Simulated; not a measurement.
The calculation's input:

```
crystal:
  lattice:
    - [3.838, 0.0, 0.0]
    - [0.0, 3.838, 0.0]
    - [0.0, 0.0, 3.838]
  atoms:
    - { symbol: Th, position: [0.5, 0.5, 0.5] }
    - { symbol: Te, position: [0.0, 0.0, 0.0] }
hamiltonian:
  xc: rpbe
  pseudopotentials: { kind: paw }
kpoints:
  mp_grid: { grid: [7, 7, 7] }
  band_path:
    path:
      - [[0.0, 0.0, 0.0], [0.0, 0.5, 0.0], [0.5, 0.5, 0.0], [0.0, 0.0, 0.0], [0.5, 0.5, 0.5], [0.0, 0.5, 0.0]]
      - [[0.5, 0.5, 0.0], [0.5, 0.5, 0.5]]
    npoints: 14
scf:
  occupations: { method: fermi_dirac, width: 0.05 }
  n_extra_bands: 6
output:
  forces: true
  stress: true
  eigenvalues: true
  fatbands: false
  write_density: true
  write_potential: true
  elf: true
  volumetric_format: npy
```

Launched as:

```sh
dft run input.yaml --threads 2 --pin off --max-ram 5632MiB --backend cpu --events-out ev --progress --plain --runs-dir out
```

Below, planes, directions and counts refer to the conventional cell (a = 3.84 Å, b = 3.84 Å, c = 3.84 Å, α = 90.00°, β = 90.00°, γ = 90.00°).

Space group Pm-3m; computed pressure about 3 GPa in this cell.

All numbers below come from Kohn-Sham DFT of a periodic cell, RPBE, built-in PAW.

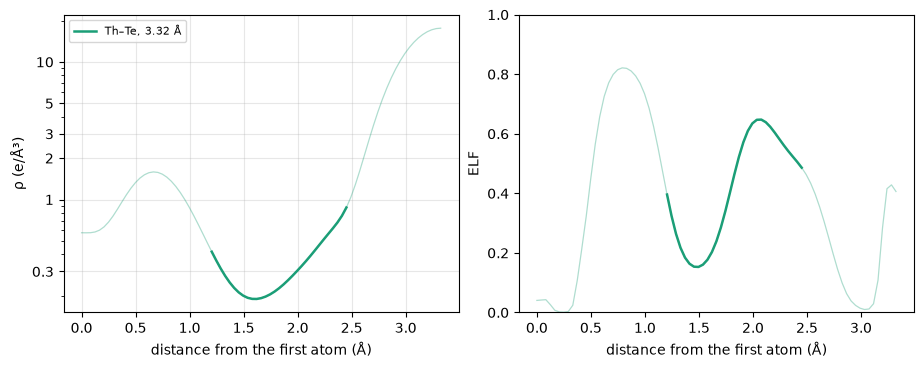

ThTe. Valence electron density and ELF along straight lines between neighbouring atoms. Thin, pale parts lie inside the atomic spheres.

Core electrons are frozen (PAW), and the valence fields are smoothed inside the atomic spheres.

> What can be read from the curves?

Th–Te (3.32 Å): ρ is about 0.19 e/Å³ halfway; the ELF peaks at about 0.65 in the valence shell of Te, 1.2 Å from its nucleus, and drops to about 0.15 between the two atoms.

Timing: the RPBE band structure behind this (2 atoms in its input) took 1.8 s of wall time on 2 threads of Arm Neoverse V2, with a peak memory of 0.34 GiB. The host was shared, so the time is rough. The program was a development build.
